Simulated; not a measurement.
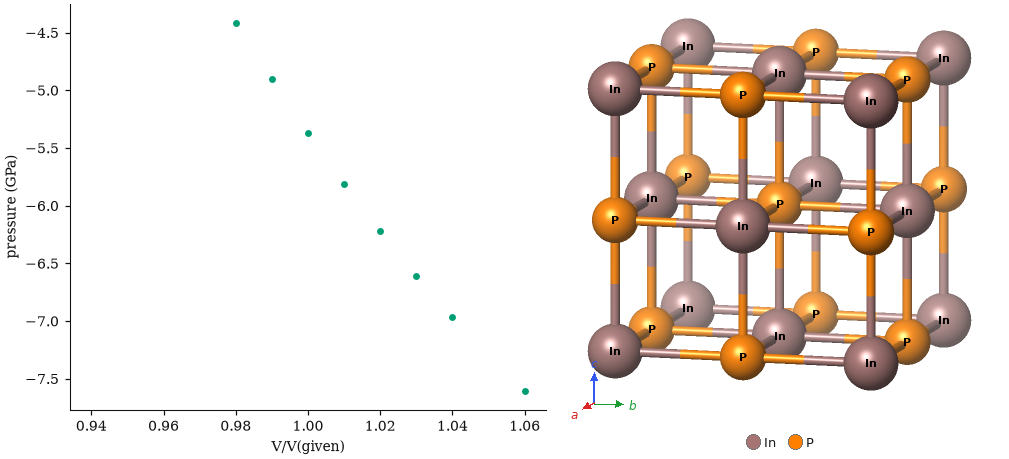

The picture above shows the pressure against V/V(given) for InP, space group Fm-3m (No. 225). The conventional cell is drawn beside the plot.

Cell as given: a = 4.038 Å, b = 4.038 Å, c = 4.038 Å, α = 60.00°, β = 60.00°, γ = 60.00°; 2 atoms.

Method: periodic Kohn-Sham DFT of a crystal at fixed atoms, scaled to the stated factor times the given cell; pressure positive in compression. Level: PBE.

```json
{"setting": "method", "value": "frozen-core PAW"}
{"setting": "relativity", "value": "scalar"}
{"setting": "k mesh", "value": "11×11×11"}
{"setting": "occupations", "value": "Fermi–Dirac"}
{"setting": "smearing width", "value": "0.03 eV"}
{"setting": "wave cutoff", "value": "420 eV"}
{"setting": "PAW set", "value": "soft_2"}
```

V(given) is 23.27 Å³/atom.

The points at V/V(given) 0.9400, 0.9405, 0.9600 and 0.9700 are left out of the plot. What values does the calculation give there?

| V/V(given) | pressure (GPa) |
| --- | --- |
| 0.9400 | −2.045 |
| 0.9405 | −2.079 |
| 0.9600 | −3.318 |
| 0.9700 | −3.891 |

Limits of the calculation: the volumes run don't bracket the minimum of the energy, so any equilibrium value is extrapolated.

Run times: 12 timed runs behind this (inputs of 2 atoms) took 4.2 to 21 s of wall time each (median 4.8 s), on one thread of AMD EPYC 7R43 (Zen 3). Launch command: `dft run input.yaml --threads 1 --pin off --max-ram 3072MiB --backend cpu --events-out ev --progress --plain --runs-dir out`. The hosts were shared with other jobs. The program was a development build.
